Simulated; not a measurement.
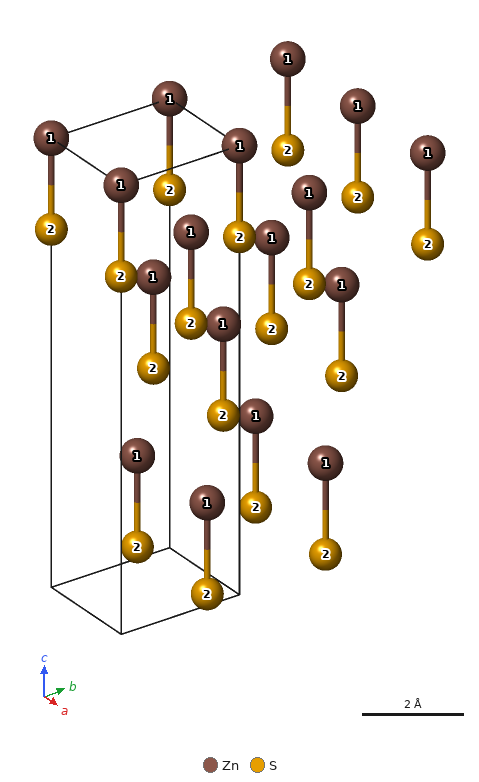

**Figure 1.** The structure as given in the input (ball-and-stick view of the cell 3 times as large as that of the calculation, set on its symmetry axes, repeated 2 × 2 × 1, seen slightly off an axis; atoms are numbered from 1 in the order of the input).

## Single-point calculation of ZnS

The run: single-point calculation of ZnS (R3m, 2 atoms in the cell). Method and program: DFT, PBEsol, plane waves, PAW, no spin polarisation.

The structure derives from an entry of the Crystallography Open Database. Some settings of this run were made unusual or wrong on purpose. Figures and captions count atoms from 1; the log counts them from 0 in places.

## Input
```yaml
crystal:
  lattice:
    - [0.0, 2.6782590749, 2.6782590749]
    - [2.6782590749, 0.0, 2.6782590749]
    - [2.6782590749, 2.6782590749, 0.0]
  atoms:
    - { symbol: Zn, position: [0.0, 0.0, 0.0] }
    - { symbol: S, position: [0.6085326873, 0.7971557709, 0.7971557709] }
basis:
  ecutwfc: 420
kpoints:
  mp_grid: { grid: [10, 10, 10] }
hamiltonian:
  xc: pbesol
scf:
  occupations: { method: gaussian, width: 0.05 }
  mixing: { algorithm: broyden, beta: 1.0, ndim: 1, preconditioner: none }
  max_iter: 80
output:
  forces: true
  eigenvalues: true
  stress: true
```

Hardware: 1 thread of Arm Neoverse V2, 24 GiB of memory available, shared host.

Run as:
```bash
dft run input.yaml --threads 1 --pin off --max-ram 2560MiB --backend cpu --events-out ev --progress --plain --runs-dir out
```

## What the program printed
```
Engine: dft, aarch64-unknown-linux-gnu
Pseudopotentials: kind: paw
Pseudopotential: Zn, paw, valence charge 12, recommended cutoff 420 eV (normal), Zn.paw
Pseudopotential: S, paw, valence charge 6, recommended cutoff 420 eV (normal), S.paw
Functional definition: PBEsol
  exchange = pbesol_x
  correlation = pbesol_c
Crystal: 2 atoms, lattice volume = 38.423 Å³
Basis set: ecut = 420 eV, 749 PW (Γ), exchange–correlation on 54×54×54 points (8 copies of the dense FFT grid, shifted against one another)
Bands: 13, of which v1, the nominal top of the filled ones, is band 9 counted from 1 (8 counted from 0)
Symmetry: 6 space group operations
Space group: R3m (ITA 160), of the structure as read, at distance tolerance 3.4e-5 Å
k-points: 116 of 1000 (time reversal used)
Non-local potential: Zn, projectors of the file, l = 0: 2, l = 1: 2, l = 2: 3, l = 3: 1
Non-local potential: S, projectors of the file, l = 0: 2, l = 1: 2, l = 2: 2
PAW form: soft (Blöchl's): semilocal exchange-correlation on the pseudo side does not see the compensation charge
PAW frozen core: Zn, regenerated for the run's functional, and the local potential with it (the file was generated under x = pbe(κ = 0.804, μ = 0.2195149727645171), c = pbe(β = 0.06672455060314922))
PAW frozen core: S, regenerated for the run's functional, and the local potential with it (the file was generated under x = pbe(κ = 0.804, μ = 0.2195149727645171), c = pbe(β = 0.06672455060314922))
PAW one-centre angular grid: Zn, 590 points (default); XC on 64 Gauss nodes
PAW one-centre angular grid: S, 110 points (default); XC on 64 Gauss nodes
Initial density: superposition of atomic densities (neutral atoms: chi_scale 0, normalization atom), corrected by the library's trained network
Initial wavefunctions: pseudopotential atomic-orbital guess
Functional: x = pbesol(κ = 0.804, μ = 0.12345679012345678), c = pbesol(β = 0.046)
SCF iter   1: F=—  HF=-4166.248923 eV  |F-HF|=—  |Δ(HF+E_count)|=         —  Δρ=4.99e-3  dr2=1.22e-2  ethr=1.77e-3  ⟨swp⟩=5.5  Hψ=9536  notcnv=0
SCF iter   2: F=—  HF=-4166.250068 eV  |F-HF|=—  |Δ(HF+E_count)|=   1.15e-3  Δρ=5.79e-3  dr2=1.30e-2  ethr=6.80e-5  ⟨swp⟩=2.0  Hψ=3945  notcnv=0  κ⁻¹=1.0e0(r=1)
SCF iter   3: F=—  HF=-4166.244838 eV  |F-HF|=—  |Δ(HF+E_count)|=   5.23e-3  Δρ=1.67e-3  dr2=5.97e-4  ethr=6.80e-5  ⟨swp⟩=2.0  Hψ=2992  notcnv=0  κ⁻¹=1.0e0(r=1)
SCF iter   4: F=—  HF=-4166.245404 eV  |F-HF|=—  |Δ(HF+E_count)|=   5.67e-4  Δρ=2.62e-3  dr2=1.87e-3  ethr=3.32e-6  ⟨swp⟩=2.0  Hψ=3003  notcnv=0  κ⁻¹=1.0e0(r=1)
SCF iter   5: F=—  HF=-4166.244544 eV  |F-HF|=—  |Δ(HF+E_count)|=   8.60e-4  Δρ=4.79e-4  dr2=9.08e-5  ethr=3.32e-6  ⟨swp⟩=2.0  Hψ=2878  notcnv=0  κ⁻¹=1.0e0(r=1)
SCF iter   6: F=—  HF=-4166.244614 eV  |F-HF|=—  |Δ(HF+E_count)|=   6.96e-5  Δρ=9.29e-4  dr2=2.07e-4  ethr=5.05e-7  ⟨swp⟩=2.0  Hψ=3168  notcnv=0  κ⁻¹=1.0e0(r=1)
SCF iter   7: F=—  HF=-4166.244526 eV  |F-HF|=—  |Δ(HF+E_count)|=   8.82e-5  Δρ=3.97e-4  dr2=4.81e-5  ethr=5.05e-7  ⟨swp⟩=2.0  Hψ=2535  notcnv=0  κ⁻¹=1.0e0(r=1)
SCF iter   8: F=—  HF=-4166.244521 eV  |F-HF|=—  |Δ(HF+E_count)|=   5.07e-6  Δρ=2.85e-4  dr2=4.50e-5  ethr=2.67e-7  ⟨swp⟩=2.0  Hψ=2552  notcnv=0  κ⁻¹=1.0e0(r=1)
SCF iter   9: F=—  HF=-4166.244511 eV  |F-HF|=—  |Δ(HF+E_count)|=   1.01e-5  Δρ=2.29e-4  dr2=1.17e-5  ethr=2.50e-7  ⟨swp⟩=2.2  Hψ=2498  notcnv=0  κ⁻¹=1.0e0(r=1)
SCF iter  10: F=—  HF=-4166.244534 eV  |F-HF|=—  |Δ(HF+E_count)|=   2.37e-5  Δρ=4.97e-4  dr2=5.76e-5  ethr=6.50e-8  ⟨swp⟩=2.0  Hψ=2556  notcnv=0  κ⁻¹=1.0e0(r=1)
SCF iter  11: F=—  HF=-4166.244505 eV  |F-HF|=—  |Δ(HF+E_count)|=   2.93e-5  Δρ=5.60e-5  dr2=1.99e-6  ethr=6.50e-8  ⟨swp⟩=2.0  Hψ=2552  notcnv=0  κ⁻¹=1.0e0(r=1)
SCF iter  12: F=—  HF=-4166.244505 eV  |F-HF|=—  |Δ(HF+E_count)|=   4.28e-7  Δρ=8.47e-5  dr2=2.55e-6  ethr=1.10e-8  ⟨swp⟩=2.0  Hψ=2552  notcnv=0  κ⁻¹=1.0e0(r=1)
SCF iter  13: F=—  HF=-4166.244505 eV  |F-HF|=—  |Δ(HF+E_count)|=   5.03e-7  Δρ=7.22e-5  dr2=1.27e-6  ethr=1.10e-8  ⟨swp⟩=2.0  Hψ=2529  notcnv=0  κ⁻¹=1.0e0(r=1)
SCF iter  14: F=—  HF=-4166.244505 eV  |F-HF|=—  |Δ(HF+E_count)|=   1.54e-7  Δρ=7.15e-5  dr2=1.91e-6  ethr=7.03e-9  ⟨swp⟩=2.0  Hψ=2552  notcnv=0  κ⁻¹=1.0e0(r=1)
SCF iter  15: F=—  HF=-4166.244504 eV  |F-HF|=—  |Δ(HF+E_count)|=   6.94e-7  Δρ=2.74e-5  dr2=1.97e-7  ethr=7.03e-9  ⟨swp⟩=2.0  Hψ=2527  notcnv=0  κ⁻¹=1.0e0(r=1)
SCF iter  16: F=—  HF=-4166.244505 eV  |F-HF|=—  |Δ(HF+E_count)|=   3.35e-7  Δρ=6.05e-5  dr2=8.00e-7  ethr=5.56e-10  ⟨swp⟩=6.0  Hψ=8092  notcnv=0  κ⁻¹=1.0e0(r=1)
SCF iter  17: F=-4166.244504 eV  HF=-4166.244504 eV  |F-HF|=6.42e-8  |Δ(HF+E_count)|=   4.13e-7  Δρ=1.11e-5  dr2=5.78e-8  ethr=5.56e-10  ⟨swp⟩=3.0  Hψ=6521  notcnv=0
SCF 1 converged in 17 iterations: F = -4166.244504 eV  dr2 = 5.78e-8
  greatest PAW one-centre occupation: 0.985 electrons in one spin orbital (limit 2), on the Zn atom at site 0 (counted from 0), in its partial waves of l = 2
```

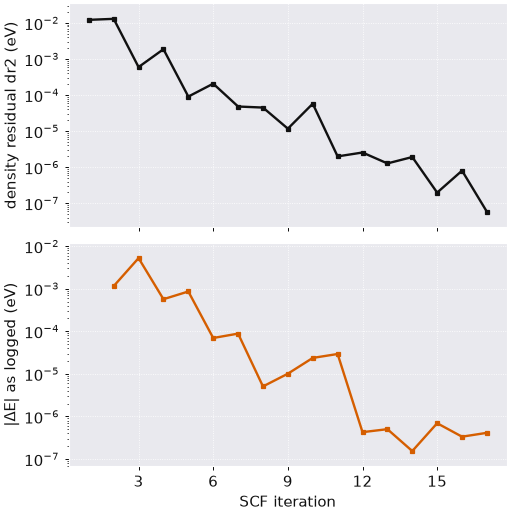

**Figure 2.** Convergence of the self-consistent field: density residual dr2 and size of the energy change against the SCF iteration. The residual falls unevenly and jumps up by a factor of two or more 4 times on the way down.

```
SCF converged after 17 iterations
Stability not checked: this state was not tested for a lower state beside it, because the mixer in use, unlike msr1, does not test its closes by its own steps (another_mixer; see scf.mixing.algorithm and scf.lower_state_search)
Free energy (F): -4166.244504 eV
Harris-Foulkes:  -4166.244504 eV  (|F-HF|=6.42e-8)
Internal energy: -4166.244504 eV  (E = F + TS)
E sigma→0 (E₀):  -4166.244504 eV
Fermi energy:    7.201355 eV
--- Per-component energies (eV) ---
  E_band       = 1.322229
  E_kinetic    = 240.928643
  E_local      = -2052.375013  (includes V_loc(G=0)·N_el)
  E_nonlocal   = 643.296848
  E_hartree    = 854.652823
  E_xc         = -233.260628
  E_vxc        = -141.685121  (∫ρ·V_xc dr)
  E_paw        = -2373.518336  (= ΣΔE_a)
  E_vpaw       = -398.155069  (= ΣTr[D̂ρ^β])
  E_aug_tail   = -0.000357  (compensation charges beyond the density's cutoff)
  E_ewald      = -1246.827786
  E_core_change = 0.859304  (= ΣΔE_core)
  E_smearing   = -0.000000  (= −TS)
  E_closure    = -0.000000  (closes the sum)
  Σ components = -4166.244504   (vs F -4166.244504, Δ=0.00e0)
--- Forces (eV/Å), atoms counted from 1 ---
  atom   1  Zn     4.36004116    -4.36004116    -4.36004116
  atom   2  S     -4.36009937     4.36009937     4.36009937
  max |Σ_I F_I| component: 5.82e-5 eV/Å
--- Stress (GPa, compression-positive) ---
       12.709739     -17.094149     -17.094149
      -17.094149      12.709739      17.094149
      -17.094149      17.094149      12.709739
  P = ⅓ Tr σ = 12.7097 GPa (127.097 kbar)
--- Band table (eV; the first three rows and the last of 116) ---
  k-point 0: bands = ["-7.6269", "-1.3445", "-0.8879", "-0.8879", "-0.3618", "-0.3618", "5.3408", "6.2306", "6.2306", "8.1713", "12.1891", "12.1891", "13.2968"]
  k-point 1: bands = ["-7.5552", "-1.3280", "-0.8933", "-0.8815", "-0.3638", "-0.3547", "5.0698", "5.6029", "6.1867", "8.7745", "12.0579", "12.2159", "13.5184"]
  k-point 2: bands = ["-7.3582", "-1.2834", "-0.9091", "-0.8507", "-0.3655", "-0.3342", "3.8840", "5.2022", "6.0823", "9.3034", "12.1715", "12.3017", "13.9742"]
  k-point 115: bands = ["-6.5420", "-0.9239", "-0.5511", "-0.5511", "-0.4424", "-0.4424", "0.1340", "4.8868", "4.8868", "9.9818", "13.3430", "13.3430", "14.9885"]
```

## Outcome

```json
{"quantity": "outcome", "value": "converged"}
{"quantity": "space group (tolerance 0.01 Å)", "value": "R3m (160)"}
{"quantity": "electrons treated", "value": "18"}
{"quantity": "free energy", "value": "−4166.2445 eV"}
{"quantity": "Fermi energy", "value": "7.201 eV"}
{"quantity": "gap on the k-point mesh", "value": "1.94 eV"}
{"quantity": "pressure", "value": "12.71 GPa"}
{"quantity": "largest force (length of the vector)", "value": "7.552 eV/Å"}
{"quantity": "wall time", "value": "11 s"}
{"quantity": "peak memory", "value": "0.34 GiB"}
```

## Remarks

The input was spoiled on purpose: mixing far too strong (`scf.mixing`). It hardly changed the energy here: the run converged to that of the sound run within 1 meV per atom.
